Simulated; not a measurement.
**Mg$_{2}$Si: geometry relaxation (part 2 of 3)**

The same run, continued: Mg$_{2}$Si (slab, 18 atoms in the cell); DFT PBE+D3(BJ), scalar-relativistic, plane waves, PAW, no spin polarisation; cutoff 420 eV, 2×3×1 k-mesh, Gaussian smearing of 0.05 eV. The structure derives from an entry of the Crystallography Open Database. The input holds or restrains some coordinates. It belongs to a series of runs on one base structure; here: clean slab, lower planes held.

Geometry of the input (Å; fractional positions):
```
8.8723  0.0000  0.0000
0.0000  6.2737  0.0000
0.0000  0.0000  20.4362
Mg 0.5000  0.7500  0.3915
Mg 0.0000  0.7500  0.3915
Mg 0.5000  0.2500  0.3915
Mg 0.0000  0.2500  0.3915
Si 0.2500  0.5000  0.3915
Si 0.7500  0.5000  0.3915
Mg 0.7500  0.2500  0.5000
Mg 0.2500  0.2500  0.5000
Mg 0.7500  0.7500  0.5000
Mg 0.2500  0.7500  0.5000
Si 0.5000  0.0000  0.5000
Si 0.0000  0.0000  0.5000
Mg 0.0000  0.7500  0.6085
Mg 0.5000  0.7500  0.6085
Mg 0.0000  0.2500  0.6085
Mg 0.5000  0.2500  0.6085
Si 0.7500  0.5000  0.6085
Si 0.2500  0.5000  0.6085
```

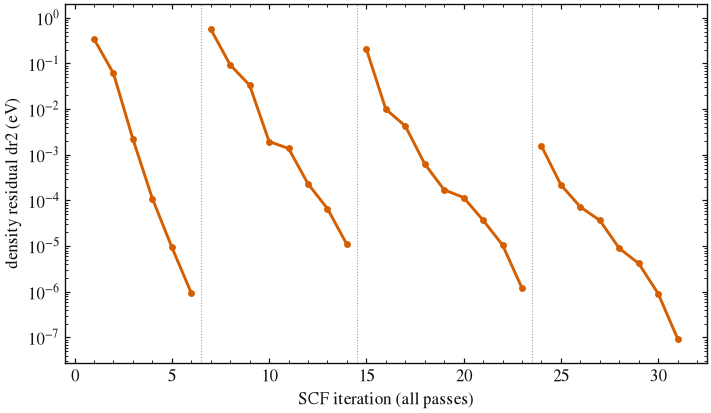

*Convergence of the self-consistent field: density residual dr2 against the SCF iteration. The dotted lines part the SCF passes of the relaxation: geometry steps, rejected trials and re-solves on a re-selected basis.*

The passes take 6, 8, 9 and 8 iterations.

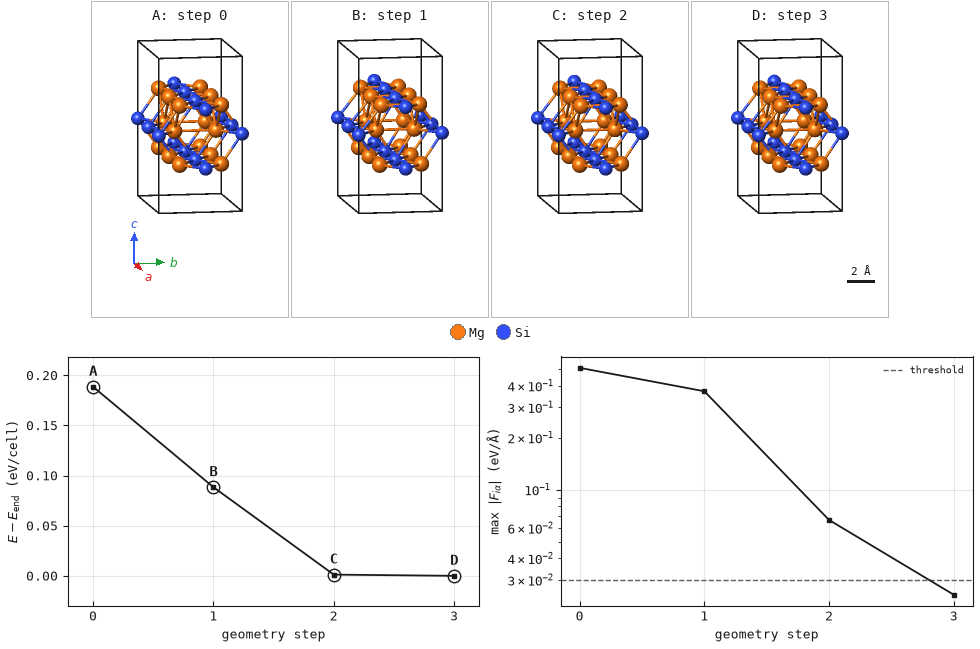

*Frames of the restrained relaxation (ball-and-stick view of the cell of the calculation, with the vacuum cut short, with bonded neighbours outside it, seen slightly off an axis) above the curves, on which the letters mark them (the first geometry is step 0 here and step 1 in the log).*

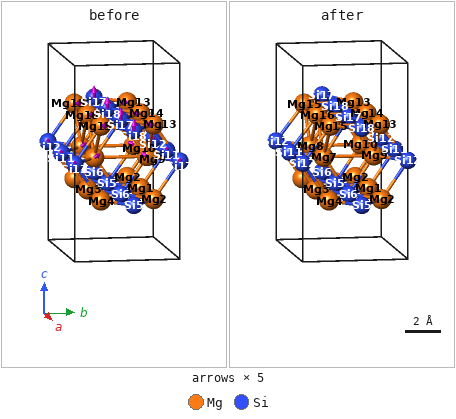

*Before (left) and after (right) the restrained relaxation, at one scale (ball-and-stick view of the cell of the calculation, with the vacuum cut short, with bonded neighbours outside it, seen slightly off an axis). The pink arrows give the displacements, magnified 5 times.*

The energy falls by 0.189 eV per cell of the calculation in 3 geometry steps. Largest force component left free by the constraints: 0.51 eV/Å at the start, 0.025 eV/Å at the end. The largest moves, 0.14 Å, are those of Si17 and Si18. By element the largest moves are Si 0.14 Å, Mg 0.10 Å. The cell doesn't change. Among the contacts that change: Mg13–Mg15 3.137 → 2.938 Å, Mg7–Mg9 3.137 → 2.985 Å, Mg13–Si17 2.717 → 2.664 Å, Mg10–Si11 2.717 → 2.761 Å. Among the angles that change: Mg13–Si17–Mg16 180.0° → 173.8°, Mg7–Si17–Mg9 70.5° → 65.6°, Mg7–Si17–Mg13 109.5° → 104.7°. (Atoms are counted from 1 in the order of the input.)

```
WARN: The input density's exchange-correlation potential varies sharply where the density is thin. Do not read a vacuum level from v_tot or v_xc, or from such a field of the output density. On a cell that repeats whose density bears no net charge and no dipole along the vacuum's axis use v_es (v_loc + v_h of the components); under efield.dipole_correction with no amplitude use v_es + v_field, which holds any external_charges[].barrier, or the levels of the report's work_function block, which leave it out; under a non-zero efield.amplitude the vacuum is tilted and has no level; on a cell that repeats and bears such a dipole with no correction it is tilted too, and efield.dipole_correction with no amplitude gives each side of its ramp a level where efield: is served; in a cell that repeats whose density bears a net charge (total_charge, or a fill off its count) it is curved and has none; of a slab under crystal.periodic whose density bears no net charge use v_es, which has a level on each side, short of where the two are joined; of another it falls or rises all the way out and has none; of a slab beside external_charges read slab_vacuum_level instead, which it has where they leave it neutral. The grid or the basis barely resolves most such structure, and the values can differ between equally converged runs; as a rule a tighter scf.convergence.dr2_threshold does not remove it. Where the density itself ripples (under the LDA too) a higher basis.ecutwfc lessens it. The files hold the spikes' plane waves up to the density's cutoff. Files: v_tot and the like, and their columns of v_z.tsv (output.write_potential); v_xc and the like, and their columns of v_comp_z.tsv (output.write_potential_components); where files of the output density stand in their place, no point of their own thin density is over the threshold below, and this is of outcome.potential() and, of a run that writes arrays (npy), the arrays of these names. Measured: with its Gaussian average of σ = 0.25 Å subtracted twice, the exchange-correlation potential is over 0.1 eV at 8 of the grid points where the equally averaged density (valence and model cores) is under 1e-3 e/Å³, and 0.101 eV at the most among them, at an averaged density of 3.5e-8 e/Å³. See output.write_potential in the manual, Limitations
SCF converged after 8 iterations
Free energy (F): -26900.512204 eV
Harris-Foulkes:  -26900.512204 eV  (|F-HF|=3.68e-8)
Internal energy: -26900.488425 eV  (E = F + TS)
E sigma→0 (E₀):  -26900.500314 eV
Entropy (-TS):   -0.023779 eV (-1.321 meV/atom)
Fermi energy:    -0.675081 eV
Dipole field:    D = -0.002747 V/Å  (p = -0.017265 e·Å, saw-weighted, corrected)
Work function:   Φ+ = 4.0943 eV   Φ− = 4.0382 eV
Levels:          The Fermi level and band energies are counted from a zero that moves with the ramp; work functions are not
--- Per-component energies (eV) ---
  E_band       = -5152.546883
  E_kinetic    = 1133.242824
  E_local      = -74297.713724  (includes V_loc(G=0)·N_el)
  E_nonlocal   = 1303.234388
  E_hartree    = 33887.853079
  E_xc         = -668.047318
  E_vxc        = -714.688420  (∫ρ·V_xc dr)
  E_paw        = -6585.634199  (= ΣΔE_a)
  E_vpaw       = -352.310346  (= ΣTr[D̂ρ^β])
  E_aug_tail   = 0.000018  (compensation charges beyond the density's cutoff)
  E_efield     = 0.000024  (sawtooth field / dipole correction)
  E_vefield    = 0.008596  (∫n·V_field dr)
  E_ewald      = 18330.242526
  E_disp       = -3.666042  (pairwise vdW)
  E_smearing   = -0.023779  (= −TS)
  E_closure    = -0.000000  (closes the sum)
  Σ components = -26900.512204   (vs F -26900.512204, Δ=0.00e0)
--- Forces (eV/Å), atoms counted from 1 ---
  atom   1  Mg    -0.00000000    -0.52582007     0.11420900
  atom   2  Mg    -0.00000000    -0.52582007     0.11420900
  atom   3  Mg    -0.00000000     0.52582007     0.11420900
  atom   4  Mg     0.00000000     0.52582007     0.11420900
  atom   5  Si    -0.00000000    -0.00000000    -0.22831161
  atom   6  Si    -0.00000000    -0.00000000    -0.22831161
  atom   7  Mg     0.00000000    -0.00548044    -0.01099521
  atom   8  Mg     0.00000000    -0.00548044    -0.01099521
  atom   9  Mg    -0.00000000     0.00548044    -0.01099521
  atom  10  Mg     0.00000000     0.00548044    -0.01099521
  atom  11  Si     0.00000000     0.00000000     0.00387185
  atom  12  Si     0.00000000     0.00000000     0.00387185
  atom  13  Mg    -0.00000000    -0.00185944    -0.00326768
  atom  14  Mg     0.00000000    -0.00185944    -0.00326768
  atom  15  Mg     0.00000000     0.00185944    -0.00326768
  atom  16  Mg    -0.00000000     0.00185944    -0.00326768
  atom  17  Si     0.00000000     0.00000000     0.02460554
  atom  18  Si     0.00000000     0.00000000     0.02460554
  max |Σ_I F_I| component: 1.16e-4 eV/Å
--- Band table (eV) ---
  k-point 0: bands = ["-76.7807", "-76.7807", "-76.7794", "-76.7794", "-76.7650", "-76.7649", "-76.7632", "-76.7632", "-76.2409", "-76.2409", "-76.2394", "-76.2394", "-43.5834", "-43.5834", "-43.5772", "-43.5772", "-43.5751", "-43.5751", "-43.5649", "-43.5649", "-43.5264", "-43.5264", "-43.5121", "-43.5121", "-43.5106", "-43.5106", "-43.5054", "-43.5051", "-43.5034", "-43.5032", "-43.4943", "-43.4943", "-43.4837", "-43.4834", "-43.4810", "-43.4808", "-43.0055", "-43.0055", "-43.0035", "-43.0032", "-43.0012", "-43.0010", "-42.9873", "-42.9872", "-42.9849", "-42.9848", "-42.9818", "-42.9818", "-9.3410", "-8.2760", "-8.1168", "-7.8057", "-7.6180", "-7.3275", "-4.7808", "-4.4678", "-4.1977", "-4.1910", "-3.6727", "-3.2226", "-3.1271", "-2.8158", "-2.5449", "-2.3623", "-2.1182", "-1.9691", "-1.8588", "-1.6733", "-1.1832", "-1.1026", "-0.7688", "-0.7183", "-0.6875", "-0.5725", "0.2546", "0.2553", "0.4452", "0.7268", "1.1876", "1.2940", "1.5215", "1.7112", "1.8772", "1.8860", "2.2736", "2.3794", "2.6317", "2.6549", "2.9753", "3.0618"]
  k-point 1: bands = ["-76.7804", "-76.7804", "-76.7797", "-76.7797", "-76.7648", "-76.7648", "-76.7634", "-76.7633", "-76.2407", "-76.2407", "-76.2396", "-76.2396", "-43.5817", "-43.5817", "-43.5785", "-43.5785", "-43.5735", "-43.5735", "-43.5660", "-43.5660", "-43.5227", "-43.5227", "-43.5148", "-43.5148", "-43.5099", "-43.5098", "-43.5049", "-43.5046", "-43.5039", "-43.5037", "-43.4970", "-43.4970", "-43.4834", "-43.4831", "-43.4813", "-43.4811", "-43.0031", "-43.0028", "-43.0017", "-43.0014", "-43.0014", "-43.0014", "-42.9869", "-42.9869", "-42.9859", "-42.9859", "-42.9853", "-42.9852", "-9.0468", "-8.2005", "-8.1925", "-8.0141", "-7.7215", "-7.2944", "-4.8825", "-4.6777", "-4.5962", "-4.4060", "-4.2019", "-3.2615", "-2.8309", "-2.5573", "-2.4192", "-2.3860", "-1.9871", "-1.8402", "-1.6768", "-1.3550", "-1.2260", "-1.1922", "-1.0152", "-0.6738", "-0.6515", "-0.0255", "0.5042", "0.6352", "0.7932", "0.8049", "1.4457", "1.5430", "1.7160", "1.9004", "2.1313", "2.2677", "2.2717", "2.5789", "2.7337", "2.8185", "2.9215", "3.1916"]
  k-point 2: bands = ["-76.7807", "-76.7807", "-76.7794", "-76.7794", "-76.7650", "-76.7650", "-76.7632", "-76.7632", "-76.2409", "-76.2409", "-76.2394", "-76.2394", "-43.5834", "-43.5834", "-43.5772", "-43.5772", "-43.5751", "-43.5751", "-43.5649", "-43.5649", "-43.5264", "-43.5264", "-43.5121", "-43.5121", "-43.5106", "-43.5106", "-43.5052", "-43.5052", "-43.5033", "-43.5033", "-43.4943", "-43.4943", "-43.4835", "-43.4835", "-43.4809", "-43.4809", "-43.0055", "-43.0055", "-43.0034", "-43.0034", "-43.0011", "-43.0011", "-42.9872", "-42.9872", "-42.9849", "-42.9849", "-42.9818", "-42.9818", "-8.9787", "-8.9787", "-7.8003", "-7.8003", "-7.5293", "-7.5293", "-4.0528", "-4.0528", "-3.9185", "-3.9185", "-3.9033", "-3.9033", "-2.7682", "-2.7682", "-2.4817", "-2.4817", "-2.4501", "-2.4501", "-2.3738", "-2.3738", "-1.4263", "-1.4263", "-1.2105", "-1.2105", "-0.3319", "-0.3319", "0.9372", "0.9372", "1.2329", "1.2329", "1.6128", "1.6128", "1.6374", "1.6374", "1.9632", "1.9632", "2.2094", "2.2094", "2.9429", "2.9429", "3.0985", "3.0985"]
  k-point 3: bands = ["-76.7804", "-76.7804", "-76.7797", "-76.7797", "-76.7648", "-76.7648", "-76.7634", "-76.7634", "-76.2407", "-76.2407", "-76.2396", "-76.2396", "-43.5817", "-43.5817", "-43.5785", "-43.5785", "-43.5735", "-43.5735", "-43.5660", "-43.5660", "-43.5227", "-43.5227", "-43.5148", "-43.5148", "-43.5099", "-43.5099", "-43.5048", "-43.5048", "-43.5038", "-43.5038", "-43.4970", "-43.4970", "-43.4832", "-43.4832", "-43.4812", "-43.4812", "-43.0029", "-43.0029", "-43.0015", "-43.0015", "-43.0014", "-43.0014", "-42.9869", "-42.9869", "-42.9859", "-42.9859", "-42.9852", "-42.9852", "-8.7201", "-8.7201", "-7.9446", "-7.9446", "-7.7162", "-7.7162", "-4.2741", "-4.2741", "-4.1883", "-4.1883", "-3.5820", "-3.5820", "-3.2343", "-3.2343", "-2.9539", "-2.9539", "-2.0445", "-2.0445", "-1.5997", "-1.5997", "-1.4156", "-1.4156", "-1.1012", "-1.1012", "-0.2995", "-0.2995", "0.7033", "0.7033", "1.3201", "1.3201", "1.7451", "1.7451", "2.3383", "2.3383", "2.7577", "2.7577", "2.8668", "2.8668", "2.9456", "2.9456", "3.2540", "3.2540"]
--- Relaxed structure (4 steps of the walk, 4 accepted, 0 SCFs on fresh bases) ---
  F+E_penalty+E_count = -26900.51220376 eV   max|allowed force component| = 2.461e-2 eV/Å
  atoms:
    - { symbol: Mg, position: [0.49999999999999994, 0.7499999999999998, 0.3914631369999999] }
    - { symbol: Mg, position: [0.0, 0.7499999999999998, 0.3914631369999999] }
    - { symbol: Mg, position: [0.49999999999999994, 0.24999999999999994, 0.3914631369999999] }
    - { symbol: Mg, position: [0.0, 0.24999999999999994, 0.3914631369999999] }
    - { symbol: Si, position: [0.24999999999999997, 0.4999999999999999, 0.3914631369999999] }
    - { symbol: Si, position: [0.7499999999999999, 0.4999999999999999, 0.3914631369999999] }
    - { symbol: Mg, position: [0.7499999999999999, 0.2621336457808909, 0.5022128025957964] }
    - { symbol: Mg, position: [0.24999999999999997, 0.2621336457808909, 0.5022128025957964] }
    - { symbol: Mg, position: [0.7499999999999999, 0.7378663542191088, 0.5022128025957964] }
    - { symbol: Mg, position: [0.24999999999999997, 0.7378663542191088, 0.5022128025957964] }
    - { symbol: Si, position: [0.49999999999999994, 3.3489883629926584e-19, 0.501852062605235] }
    - { symbol: Si, position: [3.364618374004592e-34, 3.3489883629926584e-19, 0.501852062605235] }
    - { symbol: Mg, position: [5.318267752458871e-34, 0.7341746620196766, 0.6083774253012589] }
    - { symbol: Mg, position: [0.49999999999999994, 0.7341746620196766, 0.6083774253012589] }
    - { symbol: Mg, position: [-2.1707215316158658e-35, 0.2658253379803232, 0.6083774253012589] }
    - { symbol: Mg, position: [0.49999999999999994, 0.2658253379803232, 0.6083774253012589] }
    - { symbol: Si, position: [0.7499999999999999, 0.4999999999999999, 0.6154571104312482] }
    - { symbol: Si, position: [0.24999999999999997, 0.4999999999999999, 0.6154571104312482] }
```

## Trajectory as extended XYZ (Å, eV, eV/Å), 4 frames, from step=1 to step=4
```
18
Lattice="8.8723 0.0000 0.0000 0.0000 6.2737 0.0000 0.0000 0.0000 20.4362" Properties=species:S:1:pos:R:3:forces:R:3 step=1 energy=-26900.32366
Mg    4.4362    4.7052    8.0000    0.0000  -0.5079  -0.0416
Mg    0.0000    4.7052    8.0000    0.0000  -0.5079  -0.0416
Mg    4.4362    1.5684    8.0000    0.0000   0.5079  -0.0416
Mg    0.0000    1.5684    8.0000    0.0000   0.5079  -0.0416
Si    2.2181    3.1368    8.0000    0.0000   0.0000  -0.2271
Si    6.6542    3.1368    8.0000    0.0000   0.0000  -0.2271
Mg    6.6542    1.5684   10.2181    0.0000   0.3578   0.0000
Mg    2.2181    1.5684   10.2181    0.0000   0.3578   0.0000
Mg    6.6542    4.7052   10.2181    0.0000  -0.3578   0.0000
Mg    2.2181    4.7052   10.2181    0.0000  -0.3578   0.0000
Si    4.4362    0.0000   10.2181    0.0000   0.0000   0.0000
Si    0.0000    0.0000   10.2181    0.0000   0.0000   0.0000
Mg    0.0000    4.7052   12.4362    0.0000  -0.5079   0.0416
Mg    4.4362    4.7052   12.4362    0.0000  -0.5079   0.0416
Mg    0.0000    1.5684   12.4362    0.0000   0.5079   0.0416
Mg    4.4362    1.5684   12.4362    0.0000   0.5079   0.0416
Si    6.6542    3.1368   12.4362    0.0000   0.0000   0.2271
Si    2.2181    3.1368   12.4362    0.0000   0.0000   0.2271
```

A run of the PBE+D3(BJ) relaxation behind this (18 atoms in its input) took 57 s of wall time on 4 threads of Arm Neoverse V1, with a peak memory of 1.8 GiB. Launch command: `dft run input.yaml --threads 4 --pin off --max-ram 12288MiB --backend cpu --events-out ev --progress --plain --runs-dir out`. The host was shared, so the time is rough. The program was a development build.
